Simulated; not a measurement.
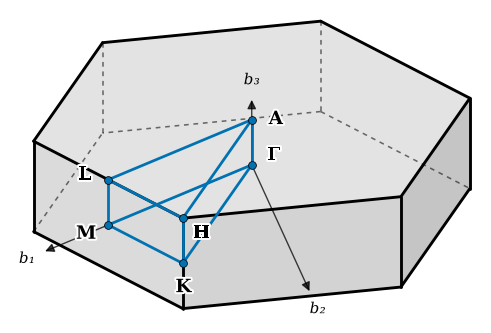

Crystal: InSb, the geometry relaxed with DFT, r2SCAN, plane waves, PAW; the starting structure was generated, so it need not be a known form of this composition. The first Brillouin zone and its special points. Symmetry computed with spglib at a tolerance of 0.002 Å; standard conventional cell.

Space group P6_3mc (No. 186); a = 4.631 Å, b = 4.631 Å, c = 15.179 Å, α = 90.00°, β = 90.00°, γ = 120.00°.

Labels and path follow the convention of Hinuma et al. (2017), as computed by seekpath; the arrows show the directions of the reciprocal primitive vectors b₁, b₂, b₃, in which coordinates are given; lengths include the factor 2π.

**List the special points with their coordinates and distances from Γ.**

```csv
point,k₁,k₂,k₃,length of k (1/Å)
Γ,0,0,0,0.000
A,0,0,1/2,0.207
K,1/3,1/3,0,0.905
H,1/3,1/3,1/2,0.928
M,1/2,0,0,0.783
L,1/2,0,1/2,0.810
```

**What is the zone's volume?**

(2π)³ over the primitive cell's volume of 281.88 Å³: 0.88 Å⁻³.

The r2SCAN relaxation behind this (8 atoms in its input) took 68 s of wall time on 2 threads of AMD EPYC 7R13 (Zen 3), with a peak memory of 1.4 GiB. The host was shared with other jobs. The program was a development build.
